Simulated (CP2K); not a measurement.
**Energy of EuS along an even scaling of the cell**

System: EuS (2 atoms in the cell).
Method: Kohn-Sham DFT of a periodic cell, PBEsol, GTH-PBE with UZH-DZVP basis, spin-polarised (CP2K 2026.2).

The 6 runs differ only in the geometry, by an even scaling of the cell at fixed fractional positions. The structure derives from an entry of the Crystallography Open Database.

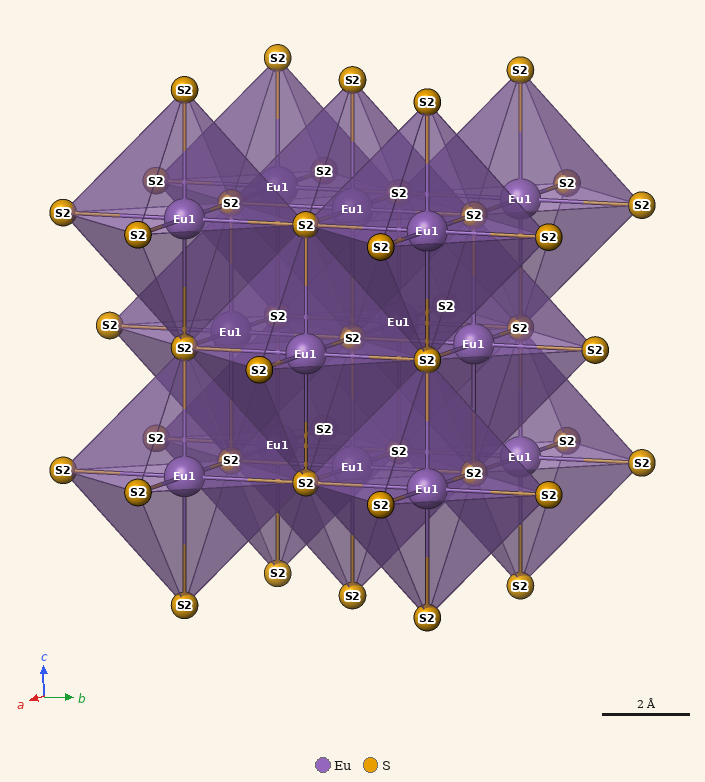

Figure 1. The structure of run 4 (polyhedral view of the cell 4 times as large as that of the calculation, set on its symmetry axes, seen slightly off an axis; polyhedra are completed across the faces of the cell; atoms are numbered from 1 in the order of the input). An atom can appear more than once, as a periodic image.

### Input of run 4
```
&GLOBAL
  PROJECT eus_eos
  RUN_TYPE ENERGY_FORCE
  PRINT_LEVEL LOW
&END GLOBAL
&FORCE_EVAL
  METHOD QS
  STRESS_TENSOR ANALYTICAL
  &DFT
    BASIS_SET_FILE_NAME BASIS_MOLOPT_UCL
    BASIS_SET_FILE_NAME BASIS_MOLOPT_UZH
    POTENTIAL_FILE_NAME GTH_POTENTIALS
    UKS T
    MULTIPLICITY 8
    WFN_RESTART_FILE_NAME previous-RESTART.kp
    &MGRID
      CUTOFF 450
      REL_CUTOFF 60
      NGRIDS 5
    &END MGRID
    &QS
      METHOD GPW
      EPS_DEFAULT 1.0E-10
    &END QS
    &KPOINTS
      SCHEME MONKHORST-PACK 8 8 8
      GAMMA_CENTERED T
      SYMMETRY T
      SYMMETRY_BACKEND SPGLIB
    &END KPOINTS
    &SCF
      SCF_GUESS RESTART
      EPS_SCF 1.0E-6
      MAX_SCF 150
      ADDED_MOS 15 22
      CHOLESKY OFF
      EPS_EIGVAL 1.0E-7
      &DIAGONALIZATION ON
        ALGORITHM STANDARD
      &END DIAGONALIZATION
      &MIXING ON
        METHOD PULAY_MIXING
        ALPHA 0.4
        BETA 1.5
        NBUFFER 6
      &END MIXING
      &SMEAR ON
        METHOD FERMI_DIRAC
        ELECTRONIC_TEMPERATURE [K] 580.226
      &END SMEAR
    &END SCF
    &XC
      &XC_FUNCTIONAL
        &PBE
          PARAMETRIZATION PBESOL
        &END PBE
      &END XC_FUNCTIONAL
    &END XC
    &PRINT
      &KPOINTS ON
      &END KPOINTS
      &MULLIKEN ON
      &END MULLIKEN
      &MO ON
        ENERGIES T
        OCCUPATION_NUMBERS T
        &EACH
          QS_SCF 0
        &END EACH
        ADD_LAST NUMERIC
      &END MO
    &END PRINT
  &END DFT
  &SUBSYS
    &CELL
      A 4.2401315051 0.0000000000 0.0000000000
      B 2.1200657526 3.6720615988 0.0000000000
      C 2.1200657526 1.2240205329 3.4620528767
      PERIODIC XYZ
    &END CELL
    &COORD
      Eu  0.0000000000 0.0000000000 0.0000000000
      S   4.2401315051 2.4480410659 1.7310264384
    &END COORD
    &KIND Eu
      BASIS_SET DZVP-MOLOPT-SR-GTH-q17
      POTENTIAL GTH-PBE-q17
      MAGNETIZATION 7.0
    &END KIND
    &KIND S
      BASIS_SET DZVP-MOLOPT-PBE-GTH-q6
      POTENTIAL GTH-PBE-q6
      POTENTIAL_FILE_NAME POTENTIAL_UZH
    &END KIND
    &PRINT
      &ATOMIC_COORDINATES ON
      &END ATOMIC_COORDINATES
      &CELL ON
      &END CELL
    &END PRINT
  &END SUBSYS
  &PRINT
    &FORCES ON
    &END FORCES
    &STRESS_TENSOR ON
    &END STRESS_TENSOR
  &END PRINT
&END FORCE_EVAL
```

Command:
```bash
OMP_NUM_THREADS=4 cp2k.psmp -i eus_eos.inp -o eus_eos.out
```

Run 3 differs from it as follows:
```diff
-      A 4.2401315051 0.0000000000 0.0000000000
-      B 2.1200657526 3.6720615988 0.0000000000
-      C 2.1200657526 1.2240205329 3.4620528767
+      A 4.1839642095 0.0000000000 0.0000000000
+      B 2.0919821048 3.6234192939 0.0000000000
+      C 2.0919821048 1.2078064313 3.4161924718
-      S   4.2401315051 2.4480410659 1.7310264384
+      S   4.1839642096 2.4156128626 1.7080962359
```

### Results, with one run withheld

| run | volume per atom (Å³) | free energy per atom, from the lowest run given (meV) | pressure (GPa) | gap on the mesh (eV) |
| --- | --- | --- | --- | --- |
| 1 | 24.838 | 4.19 | 1.89 | 0.00 |
| 2 | 25.367 | 0.00 | 0.67 | 0.00 |
| 3 | 25.895 | ? | ? | ? |
| 4 | 26.952 | 8.55 | −2.32 | 0.00 |
| 5 | 27.481 | 17.56 | −3.13 | 0.00 |
| 6 | 28.009 | 29.11 | −3.86 | 0.14 |

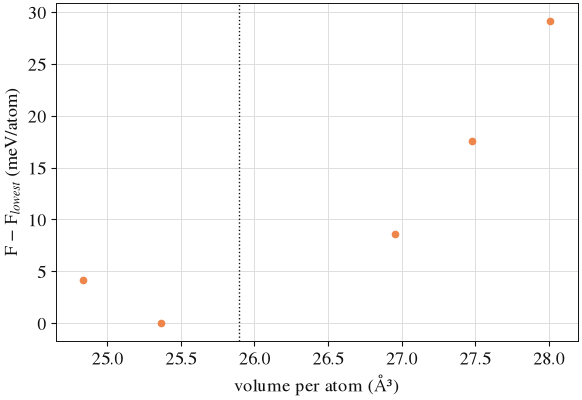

Figure 2. Free energy per atom of the runs given; the dotted line marks run 3.

Estimate the energy of run 3 from the others.

A cubic polynomial in V^(−2/3) (the Birch–Murnaghan form), fitted to the 5 runs given, misses them by at most 0.02 meV per atom. With x = V^(−2/3) − 0.11256 Å⁻², it reads F = 2.9916 − 3271.9 x + 7.2786e+05 x² − 2.3325e+06 x³ (meV per atom). At run 3 it gives −0.47 meV per atom, and the run itself gives −0.38. The slope of the fit gives a pressure −dF/dV of −0.39 GPa there, and the run prints −0.42 GPa. The fit has its minimum at 25.698 Å³ per atom, where V d²F/dV² gives 52 GPa: the bulk modulus at this level, since symmetry fixes the shape and the positions. The gap on the mesh lies between 0.00 eV (run 1) and 0.14 eV (run 6); run 3 has 0.00 eV. These are gaps of this functional on this mesh, which can miss the band edges; they aren't the measured gap.

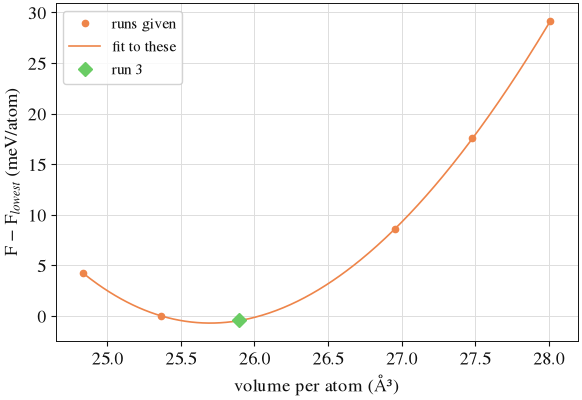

Figure 3. The fit and the withheld run.

### Some lines of the output (run 3)
```
[...]
 CELL_REF| Volume [angstrom^3]:                                        51.790355
                        Smear method:                                FERMI_DIRAC
  Step     Update method      Time    Convergence         Total energy    Change
  Fermi energy:                                                 0.26289650001995
  Total energy:                                              -103.21409075610040
  Total energy (extrapolated to T->0):                       -103.21404944058186
 MO| E(Fermi):            0.262897 a.u.          7.153778 eV
 MO| Band gap:            0.238389 a.u.          6.486903 eV
 MO| Band gap:            0.186700 a.u.          5.080378 eV
 MO| Band gap:            0.128969 a.u.          3.509413 eV
 MO| Band gap:            0.099011 a.u.          2.694227 eV
 MO| Band gap:            0.113974 a.u.          3.101391 eV
 MO| Band gap:            0.161743 a.u.          4.401263 eV
 MO| Band gap:            0.221962 a.u.          6.039882 eV
```

Run times: 6 timed runs behind this (PBEsol single point; inputs of 2 atoms) needed 3.3 to 6 min of wall time each (median 5 min), on 4 threads of Arm Neoverse V1. The hosts were shared with other jobs, which can slow a run.
